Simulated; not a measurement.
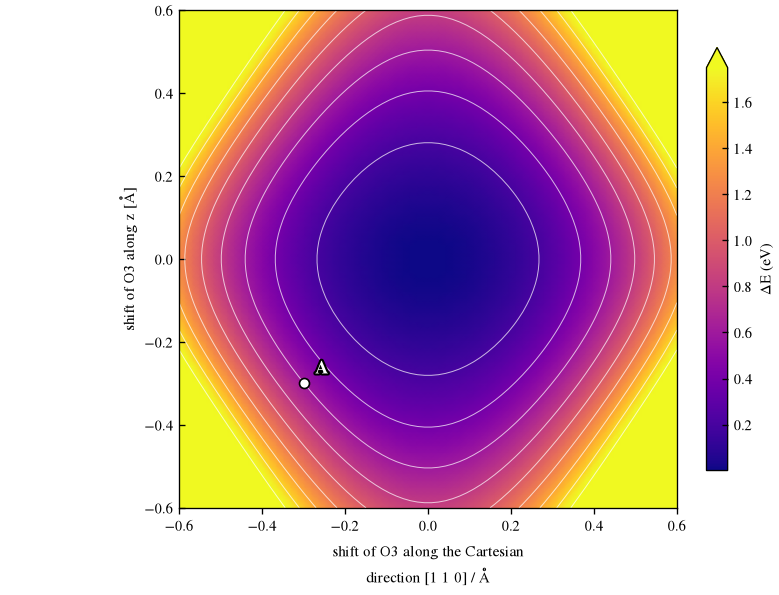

Li₂O (Fm-3m, No. 225; 3 atoms in the cell). Atom O3 is moved over a plane while all other atoms and the cell stay fixed (its periodic images move with it) (x, y and z along the cube axes). The first coordinate is: shift of O3 along the Cartesian direction [1 1 0]; the second: shift of O3 along z. The scan uses a 5 × 5 grid; 9 points were computed and 16 follow by symmetry. Points are written as (first, second). Energies: eV per cell, counted from the lowest grid point. The reference cell is the one listed in the database, not relaxed at this level. Computed with an electronic-structure code, DFT r2SCAN, scalar-relativistic, plane waves, PAW. Settings: cutoff 500 eV, k-mesh 8×8×8, gaussian smearing 0.05 eV, no spin polarisation.

The picture shows a smooth colour map with a few white contour lines, one colour for all values above the top of the scale, the point A. Between grid points the surface is interpolated.

**Which way does the force act at A, and how strong is it?**

A, at (−0.3 Å, −0.3 Å), is not a stationary point. The computed force is 3.6 eV/Å in the plane, pointing up and right in the picture (components 2.8 and 2.3 eV/Å).
